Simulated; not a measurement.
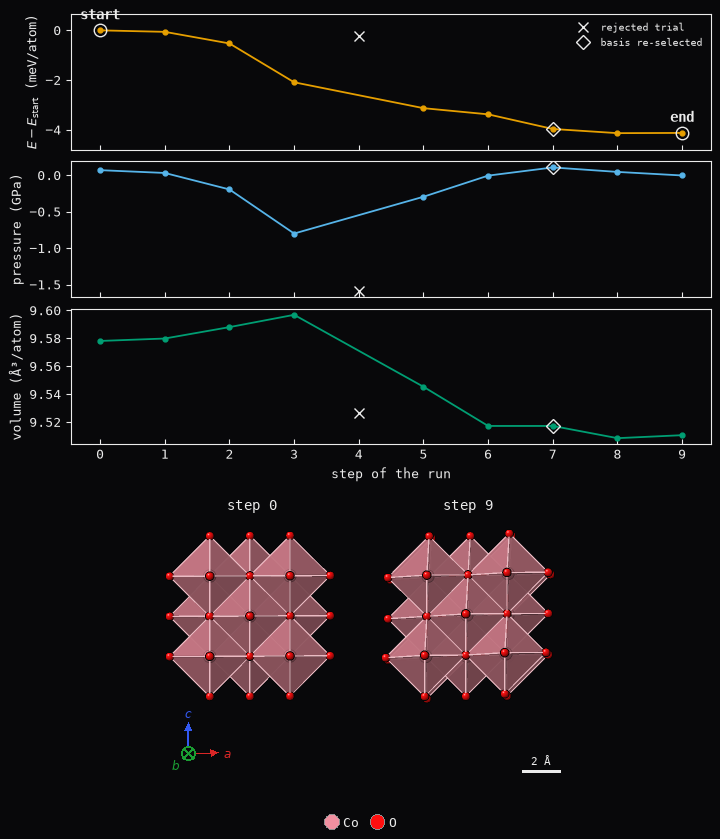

First and last geometry of a relaxation of a crystal of CoO (built on the database_166 type), with the history of the run. A polyhedral model of the conventional cell (4 times the calculation's cell), seen along the b axis. Lengths and directions refer to the drawn axes.

Case: structure listed in a database for this formula (R-3m, No. 166).

The calculation used an electronic-structure code, DFT PBE, scalar-relativistic, plane waves, PAW.

Input
```yaml
crystal:
  lattice:
    - [1.5054695445, 0.8691832468, 2.4399269062]
    - [-1.5054695445, 0.8691832468, 2.4399269062]
    - [0.0, -1.7383664936, 2.4399269062]
  atoms:
    - { symbol: Co, position: [0.0, 0.0, 0.0], spin: 2.62 }
    - { symbol: O, position: [0.5, 0.5, 0.5], spin: 0.29 }
basis:
  ecutwfc: 420
kpoints:
  mp_grid: { grid: [24, 24, 24] }
hamiltonian:
  xc: pbe
scf:
  occupations: { method: gaussian, width: 0.1 }
output:
  forces: true
  stress: true
  eigenvalues: true
  populations: true
magnetization:
  spin_polarized: true
relax:
  adjacent_minimum: "off"
  f_tol: 0.01
  max_steps: 80
  cell: { stress_tol: 0.05 }
```

Command:
```bash
dft run input.yaml --threads 1 --pin off --max-ram 2560MiB --backend cpu --events-out ev --progress --plain --runs-dir out
```

Q: What do the curves and the structures tell?

A: The run was cut off at its time limit before the relaxation converged, so the last structure is only a point on the way. After 7 accepted moves (9 points after the start) the energy has fallen by 4.1 meV per atom. All forces vanish by symmetry, so only the cell relaxes. Pressure: 0.07 GPa at the start and 0.00 GPa at the end. The line search rejected the trial step at point 4 of the run, counted from 0. At 1 point the geometry stayed and the basis and grid were re-selected for the new cell (energy shift of 0.6 meV per atom at most each time). The atoms keep their places relative to the cell (all moves are under 0.005 Å). The drawn cell changes as follows: a = b = c 4.247 → 4.245 Å (−0.1 %), α 90.3° → 93.4°, β 89.7° → 86.6°, γ 89.7° → 86.6°; the volume changes by −0.7 %. Bond angles that change, for instance: Co1–O2–Co1 90.3° → 93.4°, O2–Co1–O2 90.3° → 93.4°, Co1–O2–Co1 89.7° → 86.6°. The space group stays R-3m (No. 166). Cost: 12 min on 1 thread of Arm Neoverse V2, on a shared host, peak memory 0.96 GiB.

```json
{"step": "0", "E − E(0), meV/atom": "0.00", "pressure, GPa": "0.07", "volume, Å³/atom": "9.578", "note": ""}
{"step": "1", "E − E(0), meV/atom": "-0.06", "pressure, GPa": "0.03", "volume, Å³/atom": "9.580", "note": ""}
{"step": "2", "E − E(0), meV/atom": "-0.53", "pressure, GPa": "-0.19", "volume, Å³/atom": "9.588", "note": ""}
{"step": "3", "E − E(0), meV/atom": "-2.09", "pressure, GPa": "-0.80", "volume, Å³/atom": "9.597", "note": ""}
{"step": "4", "E − E(0), meV/atom": "-0.23", "pressure, GPa": "-1.58", "volume, Å³/atom": "9.527", "note": "rejected"}
{"step": "5", "E − E(0), meV/atom": "-3.13", "pressure, GPa": "-0.29", "volume, Å³/atom": "9.545", "note": ""}
{"step": "6", "E − E(0), meV/atom": "-3.38", "pressure, GPa": "0.00", "volume, Å³/atom": "9.517", "note": ""}
{"step": "7", "E − E(0), meV/atom": "-3.96", "pressure, GPa": "0.11", "volume, Å³/atom": "9.517", "note": "same geometry, new basis"}
{"step": "8", "E − E(0), meV/atom": "-4.13", "pressure, GPa": "0.05", "volume, Å³/atom": "9.508", "note": ""}
{"step": "9", "E − E(0), meV/atom": "-4.12", "pressure, GPa": "0.00", "volume, Å³/atom": "9.511", "note": ""}
```
